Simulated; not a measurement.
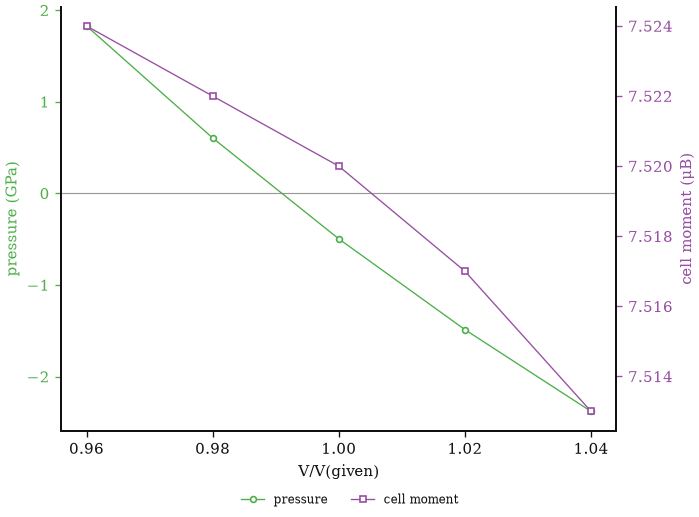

The plot gives the computed pressure and cell moment against V/V(given) for GdZn, space group Pm-3m (No. 221).

Structure:
```yaml
crystal:
  lattice:
    - [3.61800, 0.00000, 0.00000]
    - [0.00000, 3.61800, 0.00000]
    - [0.00000, 0.00000, 3.61800]
  atoms:
    - { symbol: Gd, position: [0.00000, 0.00000, 0.00000] }
    - { symbol: Zn, position: [0.50000, 0.50000, 0.50000] }
```

Computed with an electronic-structure code: periodic Kohn-Sham DFT of a crystal at fixed atoms, scaled to the stated factor times the given cell; pressure positive in compression. Level: PBE, collinear spin. The state reached is ferromagnetic.

```tsv
setting	value
method	frozen-core PAW
relativity	scalar
k mesh	10×10×10
occupations	Fermi–Dirac
smearing width	0.05 eV
wave cutoff	420 eV
PAW set	soft_2
```

V(given) is 23.68 Å³/atom.

What does the pressure do across the range?

Answer. It falls from 1.827 GPa at V/V(given) 0.96 to −2.381 GPa at 1.04, and changes sign near 0.99.

Read off the course of the cell moment.

Answer. It falls from 7.524 μB at V/V(given) 0.96 to 7.513 μB at 1.04.

What does the calculation give for the volume at zero pressure from a fit of the pressures?

Answer. 23.5 Å³/atom.

Note: no spin-orbit coupling on heavy atoms; open f shell, the state may not be the lowest.

Timing: 5 timed runs behind this (inputs of 2 atoms) needed 12 to 29 s of wall time each (median 15 s), on one thread of Arm Neoverse V1. Launch command: `dft run input.yaml --threads 1 --pin off --max-ram 3072MiB --backend cpu --events-out ev --progress --plain --runs-dir out`. The hosts were shared, and the program was a development build.
